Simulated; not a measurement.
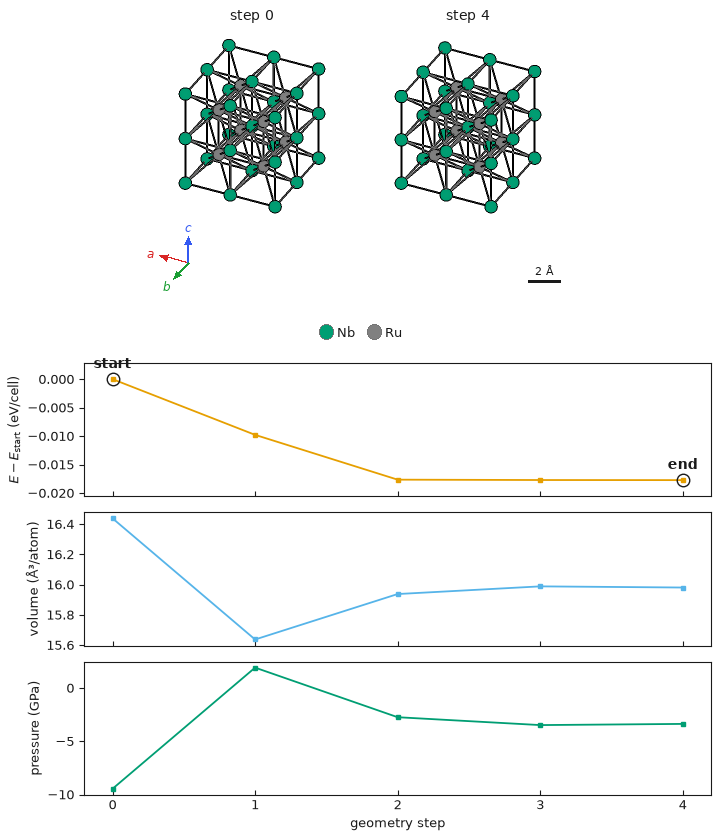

First and last geometry of a relaxation of crystalline NbRu (set up in P4/mmm), with the history of the run. A ball-and-stick model of the cell of the calculation, repeated 2 × 2 × 2 with one cell outlined, seen from a free direction.

Case: biaxial strain in the a-b plane of +3.0 %; c and atoms relaxed.

The calculation used DFT r2SCAN, scalar-relativistic, plane waves, PAW. (plane-wave cutoff 500 eV; k-point mesh 14 × 14 × 12; occupations gaussian; smearing width 0.1 eV; no spin polarisation; cell relaxed at fixed a, b, gamma; force threshold 0.008 eV/Å; at most 40 steps)

Q: Read the history and describe the run.

A: The run was cut off at its time limit before it had confirmed the relaxation, so the last structure need not be the relaxed one. The energy falls by 17.7 meV per cell of the calculation in 4 geometry steps. All forces vanish by symmetry, so only the cell relaxes. Pressure: −9.46 GPa at the start and −3.37 GPa at the end. The atoms keep their places relative to the cell (all moves are under 0.005 Å). The drawn cell changes as follows: a = b unchanged at 3.139 Å, c 3.336 → 3.243 Å (−2.8 %); the volume changes by −2.8 %. Near-neighbour distances that change, for instance: Ru–Ru 3.336 → 3.243 Å, Nb–Nb 3.336 → 3.243 Å, Nb–Ru 2.777 → 2.749 Å. The space group stays P4/mmm (No. 123). The run took about 3 core-minutes on a shared host.

| step | E − E(0), meV/atom | pressure, GPa | volume, Å³/atom |
| --- | --- | --- | --- |
| 0 | 0.00 | -9.46 | 16.438 |
| 1 | -4.89 | 1.91 | 15.637 |
| 2 | -8.83 | -2.75 | 15.937 |
| 3 | -8.86 | -3.48 | 15.988 |
| 4 | -8.87 | -3.37 | 15.981 |
